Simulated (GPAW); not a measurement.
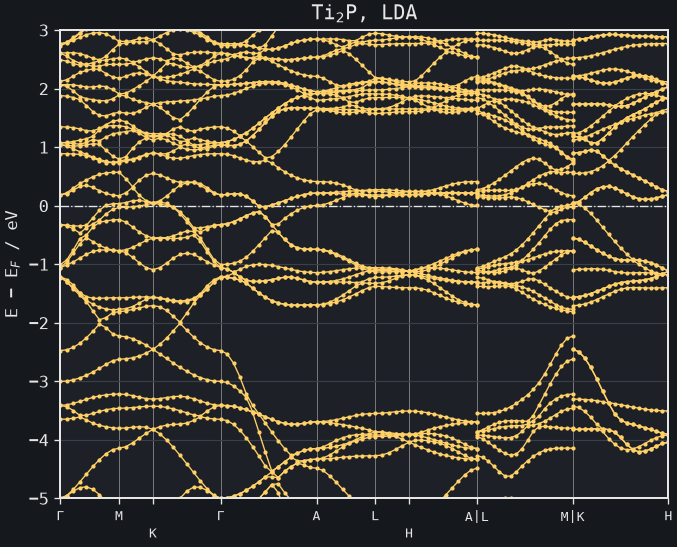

Band structure. Energies are counted from the Fermi level.

### What lattice type does the k path imply?

A hexagonal (primitive) lattice: the path Γ–M–K–Γ–A–L–H–A|L–M|K–H runs through the special points of its Brillouin zone.

Calculation on Ti2P, space group P-62m (No. 189), 9 atoms in the cell; a = 6.605 Å, c = 3.506 Å (hexagonal axes).

Method: LDA, the program's PAW data sets (release 1.2.1) made for this functional, no spin polarisation, no spin-orbit coupling, 3×3×5 k mesh, 600 eV cutoff, Fermi-Dirac smearing of 0.05 eV (GPAW 26.7.0).

### Is there a gap at the Fermi level?

A metal: bands cross the Fermi level along this path.

### Which levels at Γ lie nearest to the Fermi level?

At Γ the nearest levels lie 0.32 eV below and 0.18 eV above the Fermi level.

The k mesh is coarse (spacing up to 0.37 Å⁻¹), so the values aren't converged. The cell is at −8 GPa in this functional. The cell comes from a database of computed structures, and whether it is the stable form of this composition wasn't checked. Bands are joined in order of energy, so crossings between the computed points show as kinks or gaps.

The LDA band structure behind this (9 atoms in its input) took 12 min of wall time on one thread of Arm Neoverse V1. The host was shared, so the time is rough.
